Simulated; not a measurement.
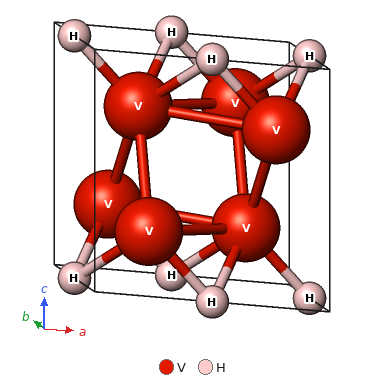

System: V₂H, space group C2/m (No. 12). The picture shows the conventional cell.

Starting cell:
```xyz
3
Lattice="2.1893 -1.4597 -0.0348 2.1893 1.4597 -0.0348 -0.4889 0.0000 4.3767" Properties=species:S:1:pos:R:3 pbc="T T T"
V     3.0172    0.0000    3.1499
V     0.8723    0.0000    1.1572
H     2.1893    0.0000   -0.0348
```

One of the inputs:
```
crystal:
  lattice:
    - [2.1880123803, -1.4607493414, -0.0358865934]
    - [2.1880123803, 1.4607493414, -0.0358865934]
    - [-0.4908641736, 0.0, 4.3712441391]
  atoms:
    - { symbol: V, position: [0.7703934151, 0.7703934151, 0.7326066972] }
    - { symbol: V, position: [0.2296065849, 0.2296065849, 0.2673933028] }
    - { symbol: H, position: [0.5, 0.5, 0.0] }
basis:
  ecutwfc: 420
kpoints:
  mp_grid: { grid: [18, 18, 10] }
hamiltonian:
  xc: pbesol
scf:
  occupations: { method: gaussian, width: 0.1 }
output:
  forces: true
  stress: true
  eigenvalues: true
relax:
  adjacent_minimum: "off"
  f_tol: 0.005
  max_steps: 80
  cell: { stress_tol: 0.05 }
```

Launched with:
```bash
dft run input.yaml --threads 1 --pin off --max-ram 2560MiB --backend cpu --events-out ev --progress --plain --runs-dir out
```

Calculation: third-order Birch-Murnaghan fit to density functional energies at scaled volumes of the given relaxed cell, shape and atoms relaxed at each volume; energies count from the fitted minimum; plane waves with PAW datasets, Γ-centred k mesh. Level: PBEsol, no spin polarisation.

wave cutoff 420 eV; k mesh 18×18×10; occupations Gaussian; smearing width 0.1 eV.

Predict the energy above the minimum and pressure against volume. The volume takes the values 8.749, 9.029, 9.308, 9.587, 9.866 Å³/atom.

A third-order Birch–Murnaghan fit gives V0 = 9.31 Å³/atom, B0 = 205 GPa and B′ = 4.0. The energy above the minimum is 23.6 meV/atom at volume 8.749 Å³/atom and 19.6 meV/atom at 9.866 Å³/atom; the lowest computed point is at volume 9.308 Å³/atom (0.0 meV/atom), and no other minimum shows among the points. The pressure falls from 14.35 GPa at volume 8.749 Å³/atom to −10.61 GPa at 9.866 Å³/atom, and changes sign near 9.31 Å³/atom. The solid is metallic at every point.

```json
{"volume (Å³/atom)": "8.749", "energy above the minimum (meV/atom)": "23.6", "pressure (GPa)": "14.35"}
{"volume (Å³/atom)": "9.029", "energy above the minimum (meV/atom)": "5.5", "pressure (GPa)": "6.64"}
{"volume (Å³/atom)": "9.308", "energy above the minimum (meV/atom)": "0.0", "pressure (GPa)": "0.00"}
{"volume (Å³/atom)": "9.587", "energy above the minimum (meV/atom)": "5.2", "pressure (GPa)": "-5.70"}
{"volume (Å³/atom)": "9.866", "energy above the minimum (meV/atom)": "19.6", "pressure (GPa)": "-10.61"}
```

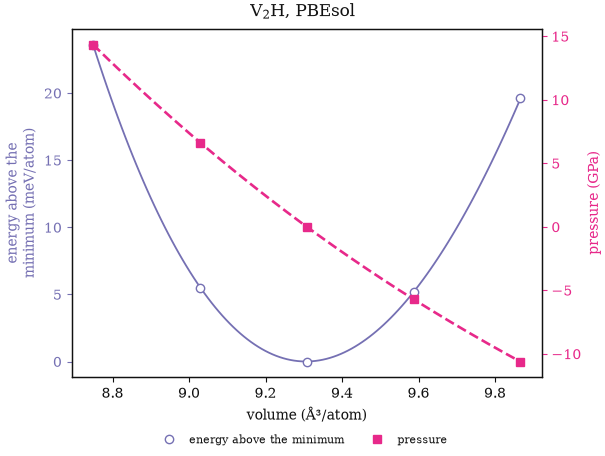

Wall time of the runs with 3 atoms in the input, where recorded: PBEsol cell relaxation, 98 s on one thread of Arm Neoverse V2; PBEsol fixed-volume relaxation (4 runs), 98 s to 2 min each on one thread of Arm Neoverse V1. Each time covers all that its run computed. The hosts were shared, so the times are rough. The program was a development build.
